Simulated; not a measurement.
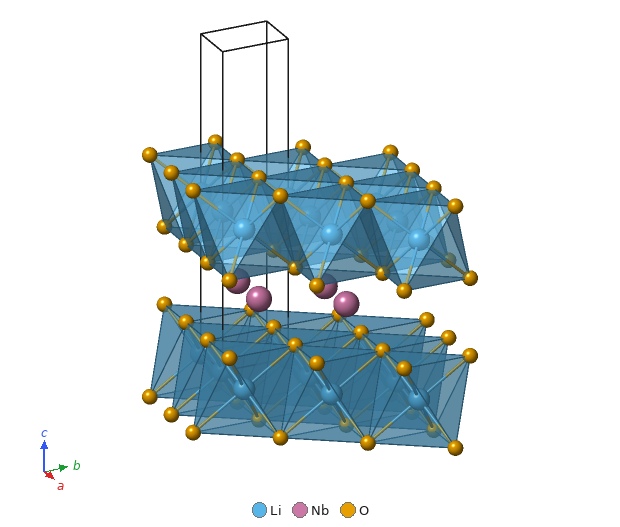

Polyhedra are drawn about Li (bonds: Li–O below 2.4 Å); other atoms are plain spheres.

LiNbO2 (space group P6_3/mmc, No. 194): the input geometry of an electronic-structure calculation (not necessarily at equilibrium).

Sharing among the drawn polyhedra:

```csv
site,polyhedron,corner-sharing neighbours,edge-sharing,face-sharing,bond (Å)
Li,LiO6 octahedron,0,6,0,2.16
```

They form layers of edge-sharing octahedra parallel to (001). Their corner atoms also have Nb as close neighbours (those links are not drawn).

The run behind this (8 atoms in its input) took 5 s of wall time on 2 threads (processor not recorded). The program was a development build.
